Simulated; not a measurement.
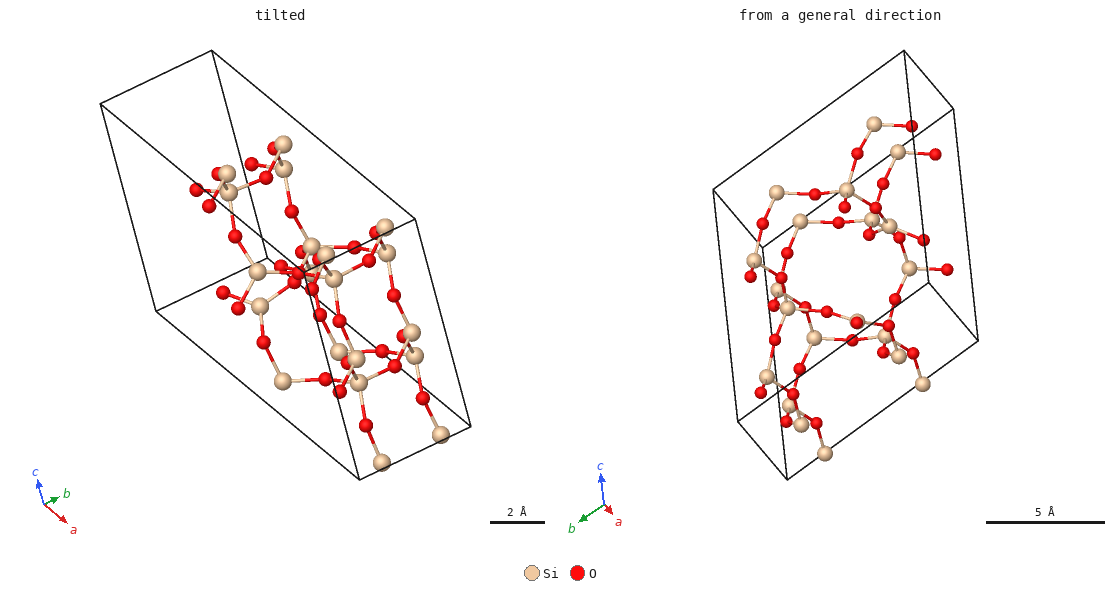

The image is a ball-and-stick drawing of a crystal, viewed slightly off an axis and from a general direction. Lines trace the edges of the supercell. The host is SiO₂, in a cell of 48 sites, and the cell carries a charge of +2.

Q: Describe the defect.

A: An oxygen vacancy. Around the empty site lie two Si at about 2.3 Å.

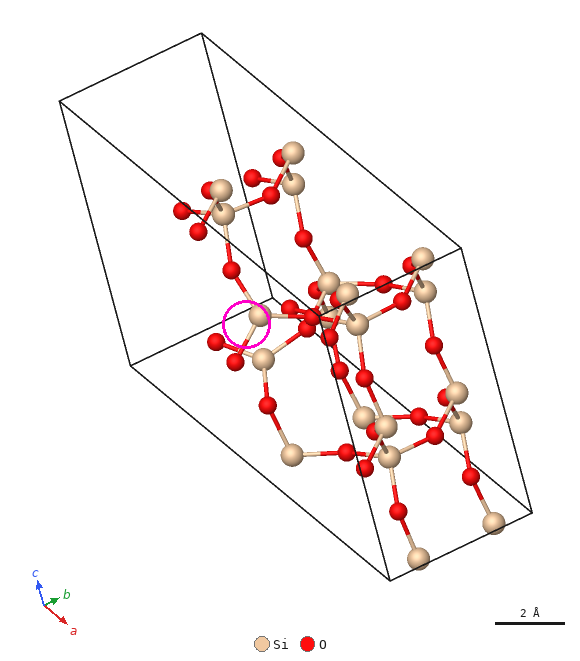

The same cell with a ring at the defect's site.

The atoms were relaxed in the host's cell with DFT PBE, scalar-relativistic, plane waves, PAW.

Cost: the PBE relaxation behind this (47 atoms in its input) needed 5 min of wall time on 4 threads of Arm Neoverse V1, with a peak memory of 3 GiB. The machine was shared with other jobs. The program was a development build.
